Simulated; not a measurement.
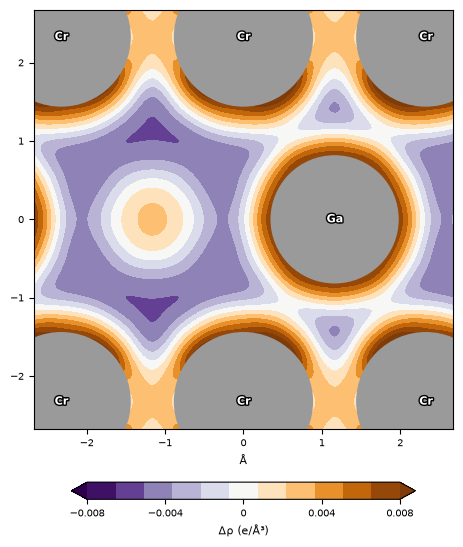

Cr3Ga: difference of two self-consistent densities at the same geometry, ρ(LDA) − ρ(PBE), on the (100) plane of the conventional cell. Grey discs cover the cores, where the PAW densities can't be compared. Cores are masked to 0.9 Å (Cr) and 0.8 Å (Ga).

Space group Pm-3n; spin-polarised.

Both runs: unnamed code, scalar-relativistic, plane waves and PAW, same cutoff, k-points and PAW files (made with PBE).

Q: What differs between the two levels of theory?

A: Against PBE, and outside the masked cores, the largest gain lies at the edge of the masked core of Cr, and the largest loss, 0.005 e/Å³, lies 1.6 Å from a chromium nucleus.
- Bader charges are Cr +0.17 and Ga −0.52 e with PBE and Cr +0.15 and Ga −0.45 e with LDA. Among metals such charges hang on how the charge between the atoms is shared out.
- At this volume the pressure is −8 GPa with PBE and −22 GPa with LDA.

Cost: of two timed runs behind this (inputs of 8 atoms), the shorter took 91 s of wall time and the longer 1.8 min, on 2 threads of Arm Neoverse N1. The hosts were shared with other jobs. The program was a development build.
